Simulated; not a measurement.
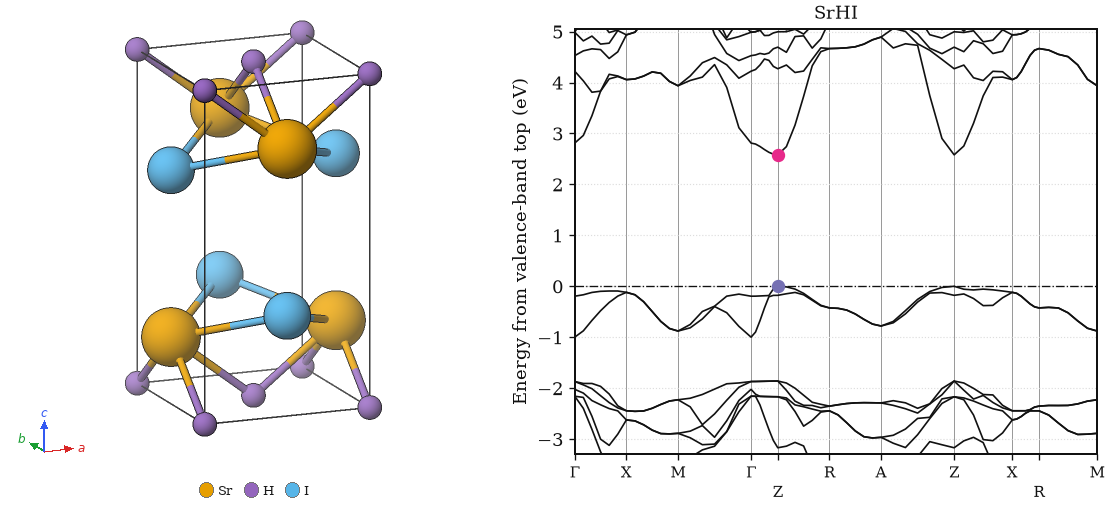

Describe the figure.

Band structure of SrHI, space group P4/nmm, 6 atoms in the cell, beside the structure. DFT with r2SCAN, PAW plane waves, no spin polarisation, 6×6×3 k mesh, 500 eV cutoff, Fermi-Dirac smearing of 0.065 eV. Energies are counted from the top of the valence band. The path runs straight from each named point to the next. The path has few k points, so lines between them are rough.

The bands leave a gap. The gap along this path is 2.58 eV and direct: both edges lie at Z. The top valence level at Z is a single band, not degenerate (spin aside). The next level lies only 0.18 eV lower. The top valence band spans 0.9 eV and the lowest conduction band 2.3 eV. The direct gaps are 2.58 eV at Z, 4.17 eV at X and 5.67 eV at A.

The atoms aren't at rest in this cell (largest force 1.9 eV/Å), so the relaxed material can differ. Spin-orbit coupling is left out, which matters for I.

Run time: the run behind this (6 atoms in its input) took 65 s of wall time on one thread (processor not recorded). The program was a development build.
